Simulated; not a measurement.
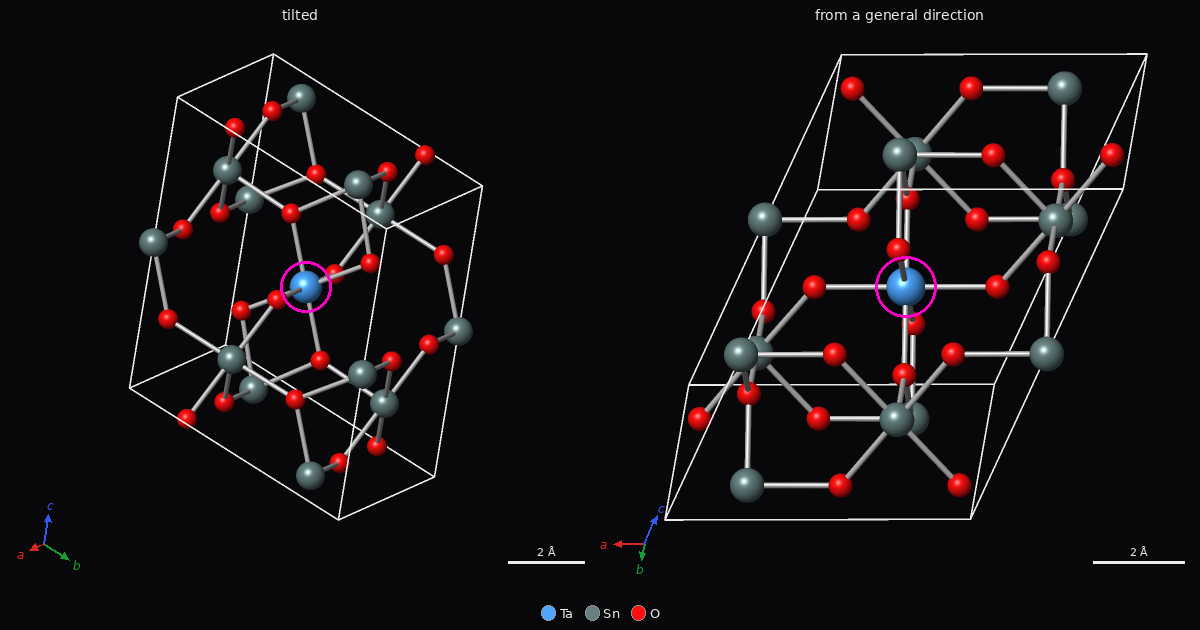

The figure gives a ball-and-stick picture of the atoms, viewed slightly off an axis and from a general direction. One supercell is framed, with atoms on its boundary repeated. The host is SnO2, in a cell of 24 sites, and the cell carries a charge of +1. A ring marks the defect's site.

**Spot the defect.**

Tantalum on a tin site (a substitutional impurity). It is bonded to six O in a distorted octahedral arrangement at about 2.0 Å. Not all metal-metal contacts are counted.

The atoms were relaxed in the host's cell with the program, DFT PBEsol, scalar-relativistic, plane waves, PAW.

Time and hardware: the PBEsol relaxation behind this (24 atoms in its input) took 11 s of wall time on 8 threads of Arm Neoverse V1, with a peak memory of 1.6 GiB. The machine was shared, and the program was a development build.
